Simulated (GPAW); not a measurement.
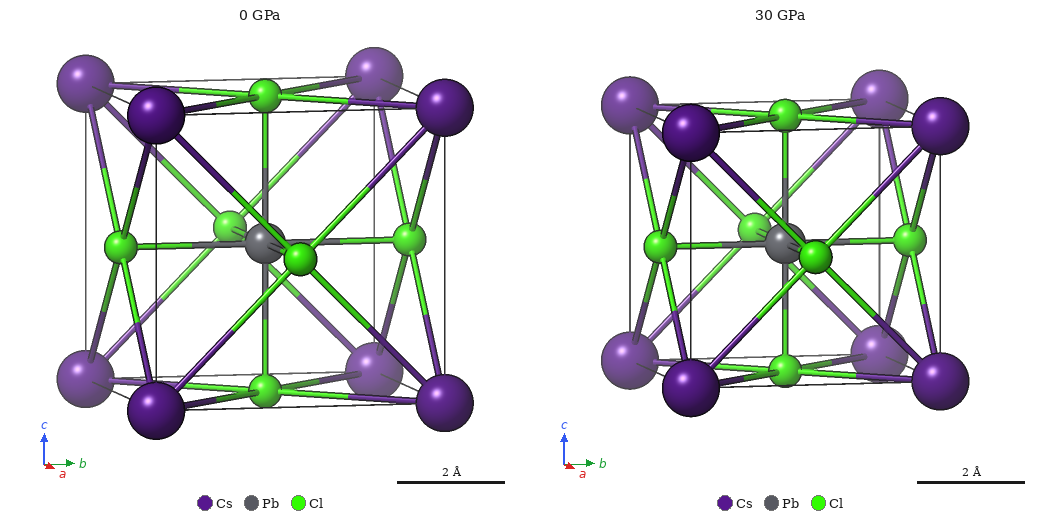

CsPbCl₃, cubic perovskite, space group Pm-3m (No. 221), relaxed (cell and atoms) under a series of hydrostatic pressures; the conventional cell is drawn at the lowest and the highest, to one scale (sticks follow a distance rule). The start was a structure as deposited in the Crystallography Open Database.

Alike in all runs: GPAW 26.7.0; functional PBEsol; potentials PAW data sets generated in the run's folder for this functional; cutoff 600 eV; k mesh 5 × 5 × 5 on the run's cell of 5 atoms; occupations fermi-dirac, width 0.05 eV; no spin polarisation; no spin-orbit coupling.

| pressure (GPa) | volume (Å³/atom) | a (Å) |
| --- | --- | --- |
| 0.0 | 35.217 | 5.605 |
| 2.0 | 32.945 | 5.482 |
| 5.1 | 30.507 | 5.343 |
| 9.9 | 27.984 | 5.191 |
| 19.9 | ? | ? |
| 30.0 | 22.742 | 4.845 |

**Fit a third-order Birch-Murnaghan equation to the rows given and use it to fill in the volume that is left out.**

The fit gives V0 = 35.22 Å³/atom, B0 = 26 GPa and B0′ = 4.4, which puts the volume at 19.9 GPa at 24.76 Å³/atom. The run gave volume 24.772 Å³/atom; a 4.985 Å.

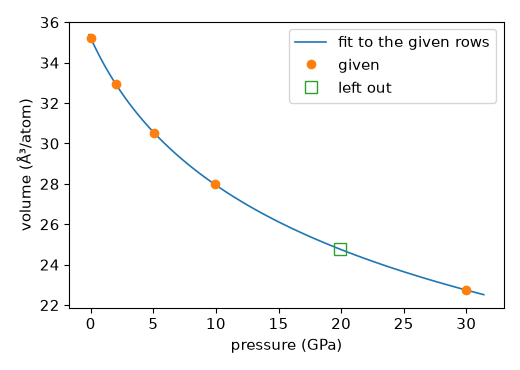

Volume against pressure, with the fit. The structure was kept in its own symmetry, so a change to another phase within this range wouldn't be seen. The gaps aren't listed, since this mesh can miss the band edges.

Caveat: later steps reuse the first step's grids; spin-orbit coupling is left out, which matters for Pb, in volumes and forces too.

Timing: 6 timed runs behind this (PBEsol cell relaxation; inputs of 5 atoms) needed 42 s to 3.9 min of wall time each (median 2.7 min), on one thread of Arm Neoverse V1. The hosts were shared with other jobs, which can slow a run.
